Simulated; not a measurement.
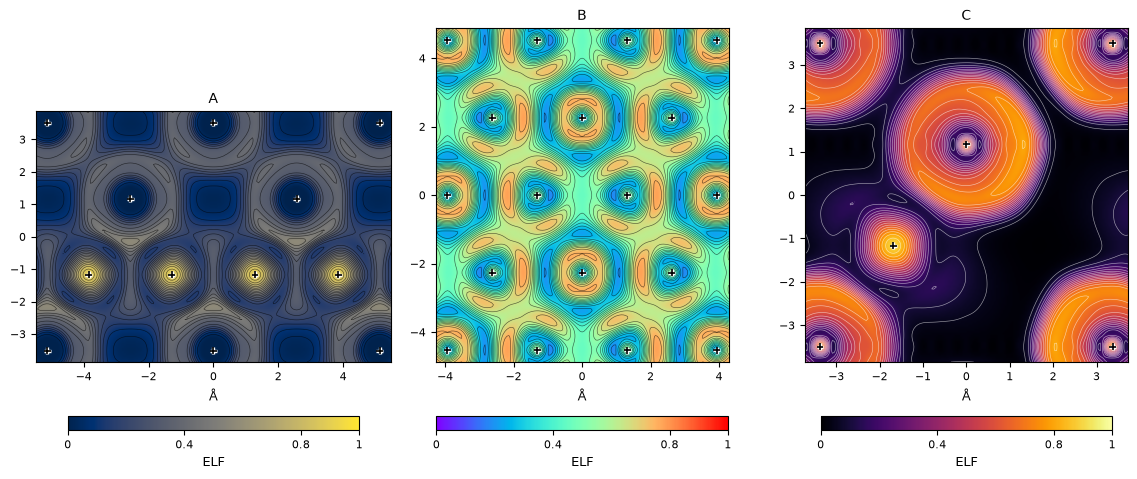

The ELF of 3 systems, each on a plane through atoms (crosses mark nuclei in the plane).

Theory: Kohn-Sham DFT of a periodic cell, PBE, built-in PAW.

System 1: FeI₂, the (110) plane of the conventional cell. Space group P-3m1; not relaxed (largest force 0.6 eV/Å); spin-polarised.

```xyz
3
Lattice="4.0400 0.0000 0.0000 -2.0200 3.4987 0.0000 0.0000 0.0000 6.7500" Properties=species:S:1:pos:R:3 pbc="T T T"
I     2.0200    1.1662    5.0625
I     0.0000    2.3325    1.6875
Fe    0.0000    0.0000    0.0000
```

System 2: Si₂Mo, the (110) plane of the conventional cell. Space group I4/mmm; computed pressure about 2 GPa in this cell.

```
CELL_PARAMETERS angstrom
3.20000 0.00000 0.00000
0.00000 3.20000 0.00000
0.00000 0.00000 7.86100
ATOMIC_POSITIONS crystal
Mo 0.00000 0.00000 0.00000
Mo 0.50000 0.50000 0.50000
Si 0.00000 0.00000 0.66700
Si 0.50000 0.50000 0.16700
Si 0.00000 0.00000 0.33300
Si 0.50000 0.50000 0.83300
```

System 3: FeSb, the (110) plane of the conventional cell. Space group P6₃/mmc; computed pressure about −4 GPa in this cell; spin-polarised.

**Which map belongs to which system?**

Panel A is system 3, FeSb: the plane holds Sb and Fe. Fe–Fe (2.56 Å): the ELF is about 0.35 at the midpoint. Panel B is system 2, Si₂Mo: the plane holds Mo and Si. Si–Mo (2.62 Å): the ELF peaks at about 0.70 in the valence shell of Si, 0.9 Å from its nucleus, and is about 0.40 at the midpoint. Panel C is system 1, FeI₂: the plane holds I and Fe. Fe–I (2.88 Å): the ELF is about 0.60 at the midpoint.

Wall times: PBE band structure (3 atoms), 2.7 s; PBE single point (2 runs, 3 to 4 atoms), 8.5 to 10 s each. They ran on 2 threads of various Arm Neoverse and Intel Xeon processors. Launch command: `dft run input.yaml --threads 2 --pin off --max-ram 5632MiB --backend cpu --events-out ev --progress --plain --runs-dir out`. This isn't a like-for-like benchmark. The hosts were shared, so the times are rough. The program was a development build.
